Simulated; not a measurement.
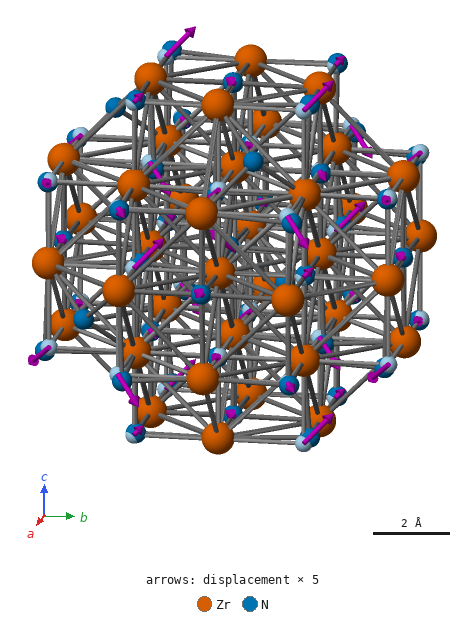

This is a relaxation of a defect cell of composition Zr$_{8}$N$_{9}$ (coarse preliminary run). The starting structure is drawn faded, the final one solid; purple arrows show the displacements, 5 times their true length.

A ball-and-stick model of the atoms within 5.8 Å of the atom that moves most (axes of the conventional cell (4 times the calculation's cell) (origin shifted)), seen slightly off an axis. Lengths and directions refer to the drawn axes.

Case: N interstitial, charge +0, atoms relaxed at the host's cell.

Theory: DFT PBE, scalar-relativistic, plane waves, PAW. (plane-wave cutoff 420 eV; k-point mesh 1 × 1 × 1; occupations gaussian; smearing width 0.1 eV; no spin polarisation; atoms relaxed in a fixed cell; force threshold 0.025 eV/Å; at most 45 steps)

> What happened in the run?

The largest moves, 0.24 Å, are those of N atoms. Largest moves by element: N 0.24 Å, Zr 0.05 Å. The cell stays as it was. Among the contacts that change: N–Zr 2.297 → 2.466 Å, N–Zr 2.297 → 2.170 Å, Zr–Zr 3.249 → 3.323 Å, Zr–Zr 3.249 → 3.174 Å. Among the angles between lasting bonds that change: Zr–N–Zr 180.0° → 171.2°, Zr–N–Zr 90.0° → 97.1°, Zr–N–Zr 90.0° → 84.7°. After 4 geometry steps the energy has fallen by 2.498 eV per cell of the calculation. Largest force component: 2.6 eV/Å at the start, 0.011 eV/Å at the end. Cost: 2.9 s on 4 threads of Arm Neoverse V1 (shared host), peak memory 0.36 GiB.

Limits of the set-up: the cell has an odd number of electrons but was run without spin polarisation; the k-point mesh may be coarse for a cell with partly filled bands; the periodic images lie only 6.5 Å apart, so the values are limited by the cell's size.
